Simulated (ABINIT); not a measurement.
This input was run:

```
ndtset 2

pp_dirpath "./"
pseudos "Al.GGA_PBE-JTH.xml, N.GGA_PBE-JTH.xml"

acell 3*1.0
rprim
     5.8827174260     0.0000000000     0.0000000000
    -2.9413587130     5.0945827342     0.0000000000
     0.0000000000     0.0000000000     9.4127258268
ntypat 2
znucl 13 7
natom 4
typat 1 1 2 2
xcart
     1.5565000002     0.8986456939     2.4905000000
    -0.0000000002     1.7972913881     0.0000000000
     1.5565000002     0.8986456939     4.3832800000
    -0.0000000002     1.7972913881     1.8927800000 Angstrom

ecut 25.0
pawecutdg 47.0

ixc 23

occopt 3
tsmear 0.05 eV

nstep 100

iomode 3
prtwf 0
prteig 0
prtebands 0
prtden1 1

kptopt1 1
ngkpt1 10 10 6
nshiftk1 1
shiftk1 0.0 0.0 0.0
nband1 12
tolvrs1 1.0e-9

iscf2 -2
getden2 1
nband2 16
nbdbuf2 2
tolwfr2 1.0e-12
kptopt2 -7
ndivsm2 6
prteig2 1
kptbounds2
     0.0000000000     0.0000000000     0.0000000000
     0.5000000000     0.0000000000     0.0000000000
     0.3333333333     0.3333333333     0.0000000000
     0.0000000000     0.0000000000     0.0000000000
     0.0000000000     0.0000000000     0.5000000000
     0.5000000000     0.0000000000     0.5000000000
     0.3333333333     0.3333333333     0.5000000000
     0.0000000000     0.0000000000     0.5000000000
```

System: wurtzite AlN, space group P6_3mc, 4 atoms in the cell.

Level of theory: WC, JTH PAW PBE v2.0, no spin polarisation, no spin-orbit coupling, 10×10×6 k mesh, 680 eV cutoff, Fermi-Dirac smearing of 0.05 eV; code ABINIT.

What will the band structure and density of states look like? The path is Γ–M–K–Γ–A–L–H–A.

The material is gapped. The gap along this path is 4.12 eV and direct: both edges lie at Γ. The top valence level at Γ is a single band, not degenerate (spin aside). The next level lies only 0.18 eV lower. The top valence band spans 2.4 eV and the lowest conduction band 3.2 eV. The direct gaps are 6.88 eV at A, 8.10 eV at H and 4.12 eV at Γ.

The PAW data sets were made with another functional. LDA, GGA and most meta-GGA functionals understate gaps.

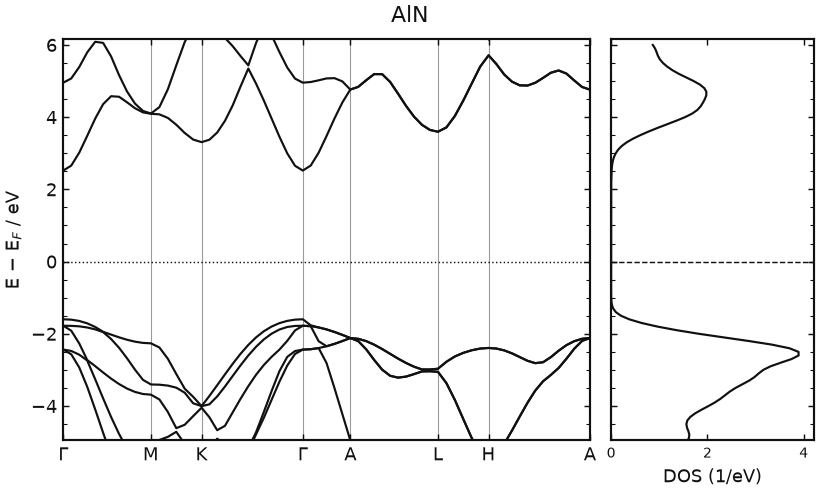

Band structure and density of states. Energies are counted from the Fermi level. The path runs straight from each named point to the next. The DOS curve is built from the levels of the k mesh with Gaussians 0.55 eV wide, which also blur the band edges; ripples of that width can come from the mesh.

Timing: the WC band structure behind this (4 atoms in its input) took 65 s of wall time on one thread of Arm Neoverse V1. Command: `abinit run.abi > log 2>&1`. The host was shared with other jobs, which can slow a run.
